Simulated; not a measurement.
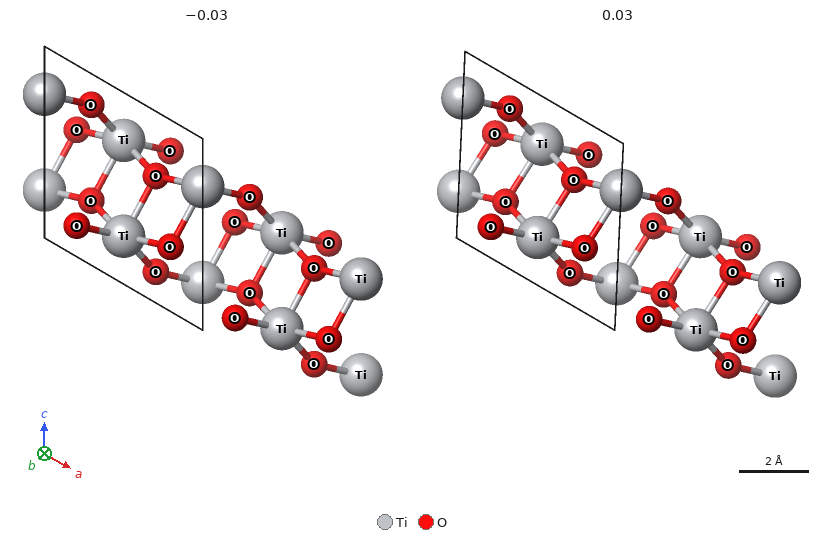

A crystal of TiO2 (set up in C2/c), under shear of c along a (cell held, atoms relaxed), with energies (extrapolated to zero smearing) counted from the relaxed crystal, which is the row at zero. The picture shows the first and the last member. The picture is a ball-and-stick view of the cell of the calculation, repeated 2 × 1 × 1 with one cell outlined, seen along the b axis.

Computed with an electronic-structure code: DFT PBE, scalar-relativistic, plane waves, PAW. (plane-wave cutoff 420 eV; k-point mesh 6 × 6 × 6; occupations gaussian; smearing width 0.02 eV; no spin polarisation; atoms relaxed in a fixed cell; force threshold 0.008 eV/Å)

| strain | energy (meV/atom) | a (Å) | c (Å) |
| --- | --- | --- | --- |
| −0.03 | 1.55 | 5.373 | 5.615 |
| −0.02 | 0.69 | 5.373 | 5.591 |
| −0.01 | 0.17 | 5.373 | 5.567 |
| 0.0 | 0.00 | 5.373 | 5.543 |
| 0.01 | ? | ? | ? |
| 0.02 | 0.74 | 5.373 | 5.497 |
| 0.03 | 1.64 | 5.373 | 5.474 |

Q: Fill in the missing row.

A: A parabola through three neighbouring rows (0.0, 0.02, 0.03) gives, with Lagrange weights, (0.3333)(0.00) + (1.0000)(0.74) + (−0.3333)(1.64) = 0.19 meV/atom. The calculation gives 0.21 meV/atom (a = 5.373 Å, c = 5.520 Å). The estimate is 0.02 meV/atom too low. From the first member to the last: Ti–Ti 3.076 → 3.087 Å, Ti–Ti 3.087 → 3.076 Å.

The whole series:

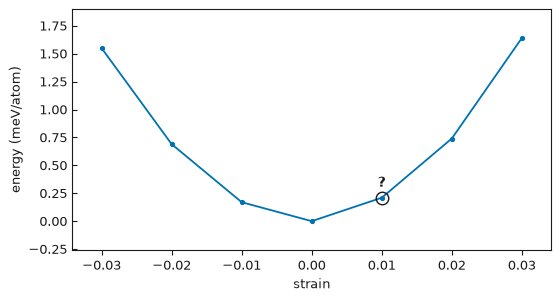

Wall-clock times with 12 atoms in the input, where recorded: PBE single point, 44 s; PBE relaxation (6 runs), 3.5 to 4 min each. They ran on one thread of Intel Xeon at 2.7 GHz. Launch command: `dft run input.yaml --threads 1 --pin off --max-ram 2560MiB --backend cpu --events-out ev --progress --plain --runs-dir out`. The times give a sense of scale, and aren't a controlled comparison. The hosts were shared with other jobs. The program was a development build.
